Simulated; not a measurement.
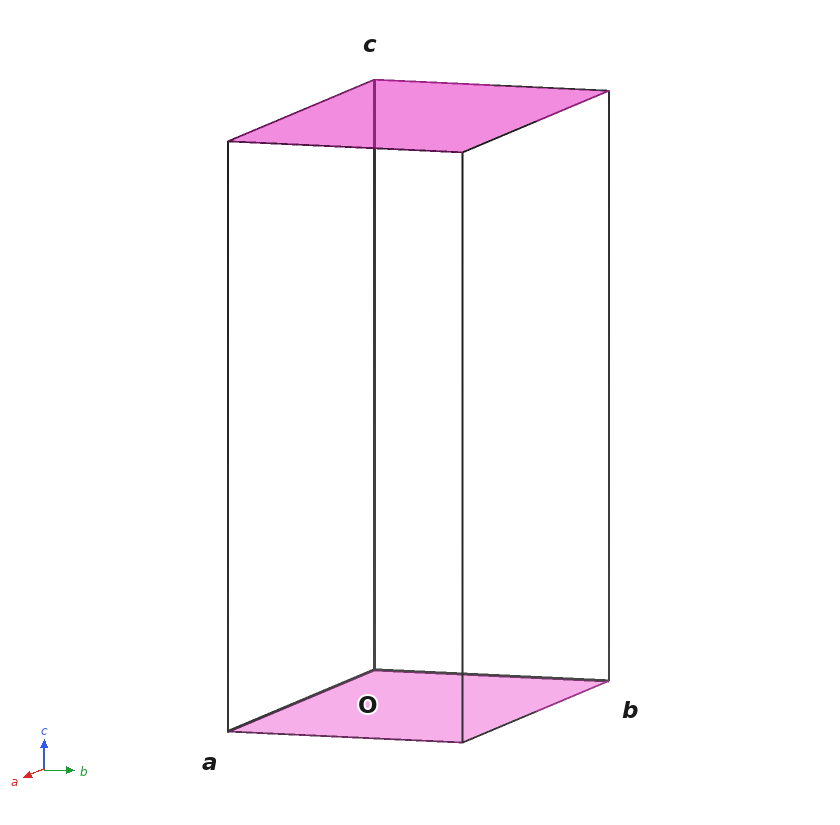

Crystal: GeTe, coordinates from a relaxation with DFT r2SCAN, scalar-relativistic, plane waves, PAW. Every member of one family of equally spaced planes, hx + ky + lz = a whole number, that cuts the unit cell is shaded (one member passes through the origin O). Symmetry computed with spglib at a tolerance of 0.002 Å; standard conventional cell.

a = 4.188 Å, b = 4.188 Å, c = 11.051 Å, α = 90.00°, β = 90.00°, γ = 120.00°.

Question: Index the planes.

Answer: (0 0 1), in four indices (0 0 0 1); the opposite sign names the same planes. The member next to the origin meets the axes a never, b never, c at 1.

Question: What is the spacing?

Answer: d = 11.051 Å.

Question: The space group is R3m (No. 160, hexagonal axes). How many reflections hkl are equivalent to this one (itself included), and does it occur?

Answer: 2 reflections are equivalent in the Laue class -3m. The reflection is systematically absent, by the centring.

The r2SCAN cell relaxation behind this (2 atoms in its input) took 3.6 min on one thread of Arm Neoverse V1, with a peak memory of 0.73 GiB. The host was shared with other jobs. The program was a development build.
